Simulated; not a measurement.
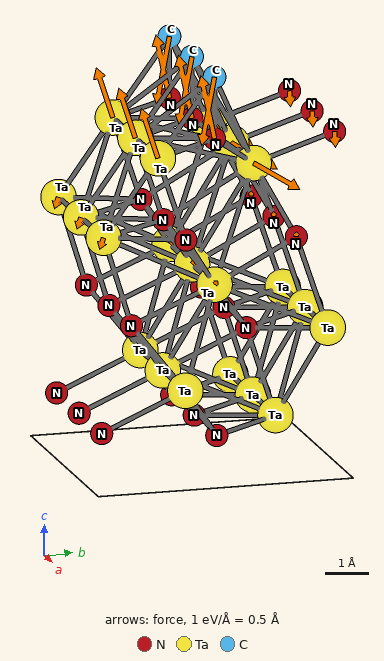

Starting geometry of a slab of composition Ta$_{7}$CN$_{8}$ (cut from the P6_3/mmc phase) with the computed forces as orange arrows. Style: ball-and-stick. Shown: the 3 × 1 repeat of the cell, outlined in the plane, without the vacuum (origin shifted), slightly off an axis.

Case: C put at a top N site. The slab is the (1 0 1) face of TaN with C on it. 7 atoms are held fixed.

Computed with DFT r2SCAN, scalar-relativistic, plane waves, PAW.

Input file:
```yaml
crystal:
  lattice:
    - [2.9016586662, 0.0, 0.0]
    - [-1.4508293331, 6.4050584019, 0.0]
    - [0.0, 0.0, 26.3195413385]
  atoms:
    - { symbol: "N", position: [0.157067602, 0.314135204, 0.3229539562] }
    - { symbol: Ta, position: [0.7884811224, 0.5769622448, 0.3302724541] }
    - { symbol: "N", position: [0.4198946427, 0.8397892855, 0.3375909521] }
    - { symbol: Ta, position: [0.5769622447, 0.1539244895, 0.3741834417] }
    - { symbol: "N", position: [0.7340298468, 0.4680596935, 0.4107759314] }
    - { symbol: Ta, position: [0.3654433671, 0.7308867343, 0.4180944293] }
    - { symbol: "N", position: [0.9968568875, 0.993713775, 0.4254129273] }
    - { symbol: Ta, position: [0.1530563564, 0.3059272159, 0.4604908544] }
    - { symbol: "N", position: [0.3067625515, 0.6130445302, 0.501818803] }
    - { symbol: Ta, position: [0.9445659885, 0.8892228714, 0.5064248189] }
    - { symbol: "N", position: [0.5780529231, 0.156039491, 0.5115566447] }
    - { symbol: Ta, position: [0.7477721333, 0.4951352718, 0.5606124554] }
    - { symbol: "N", position: [0.899438564, 0.7991237771, 0.5871481545] }
    - { symbol: Ta, position: [0.525672443, 0.050738463, 0.5869366797] }
    - { symbol: "N", position: [0.1530601942, 0.3057388756, 0.5935184365] }
    - { symbol: C, position: [0.1530601942, 0.3057388756, 0.6497504194] }
basis:
  ecutwfc: 500
kpoints:
  mp_grid: { grid: [10, 5, 1] }
hamiltonian:
  xc: r2scan
scf:
  occupations: { method: gaussian, width: 0.1 }
output:
  forces: true
  eigenvalues: true
  write_density: true
  write_potential: true
  elf: true
  volumetric_format: npy
relax:
  adjacent_minimum: "off"
  f_tol: 0.03
  max_steps: 70
  constraints: [{ sites: [0, 1, 2, 3, 4, 5, 6] }]
efield:
  axis: 3
  dipole_correction: true
  ramp_width: 0.04
```

Launched with:
```bash
dft run input.yaml --threads 4 --pin off --max-ram 10240MiB --backend cpu --events-out ev --progress --plain --runs-dir out
```

**Is this structure relaxed? If not, where do the atoms go?**

It isn't relaxed: the largest force vector, on C16, is 3.37 eV/Å. The final displacements follow the starting forces only in part (cosine between the two patterns 0.55). The largest move is that of C16, 1.00 Å at 32° to the normal (−c side). Largest moves by element: C 1.00 Å, N 0.84 Å, Ta 0.34 Å. The cell stays as it was. Among the contacts that change: Ta14–N15 2.192 → 3.115 Å, Ta14–N15 (another image) 2.191 → 3.046 Å, Ta14–C16 2.740 → 2.014 Å, Ta12–C16 3.013 → 2.597 Å. Near contacts open, among them: Ta14–N15 (2.19 → 3.05 Å), Ta14–N15 (2.19 → 3.11 Å). Bond angles that change, for instance: Ta12–C16–Ta14 91.4° → 125.4°, Ta12–C16–Ta14 91.4° → 122.9°, Ta12–C16–Ta14 61.0° → 87.9°. After 23 accepted moves (26 points after the start) the energy has fallen by 2.231 eV per cell of the calculation. Largest force component left free by the constraints: 3.3 eV/Å at the start, 0.011 eV/Å at the end. The line search rejected the trial steps at points 5, 11, 25 of the run, counted from 0. The run took 15 min on 4 threads of Intel(R) Xeon(R) 6975P-C (Granite Rapids), with other jobs on the host, peak memory 3.1 GiB.

Limits of the set-up: the cell has an odd number of electrons but was run without spin polarisation; the periodic images lie only 2.9 Å apart, so the values are limited by the cell's size.
